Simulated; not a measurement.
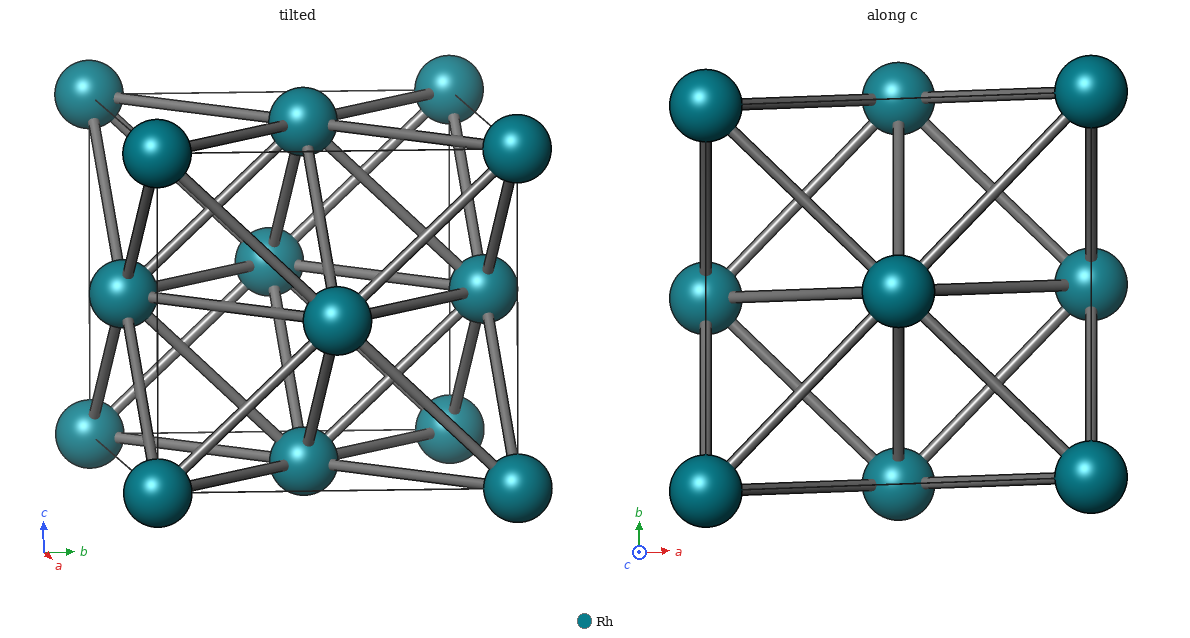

An orthographic ball-and-stick view of the structure, slightly off an axis and along the c axis. The edges of the drawn cell (a repeat of the simulation cell) are marked.

Lattice parameters: a = 4.044 Å, b = 4.044 Å, c = 3.816 Å, α = 90.70°, β = 90.70°, γ = 87.91°.

The composition is Rh.

Question: How far does the bonding extend?

Answer: The bonds build a three-dimensional framework.

Question: What pseudo-symmetry does the cell have?

Answer: Strictly the space group is C2/m (No. 12, within 0.01 Å). It is a distorted form of a face-centred cubic structure, space group Fm-3m (No. 225) within 0.45 Å: face-centred cubic (Cu type).

Source of the structure: a structure as deposited in the Crystallography Open Database. The cell was then strained or its atoms displaced on purpose. It was run through an electronic-structure code as a DFT input.

At this level of theory the cell isn't at rest (stretched, at -20 GPa), so its distances can differ from those at equilibrium, the more so the softer the solid.

Cost: the PBE single point behind this took 26 s of wall time on one thread (processor not recorded). Command: `dft run input.yaml --threads 1 --pin off --max-ram 1331MiB --backend cpu --events-out ev --progress --plain --runs-dir out`. The program was a development build.
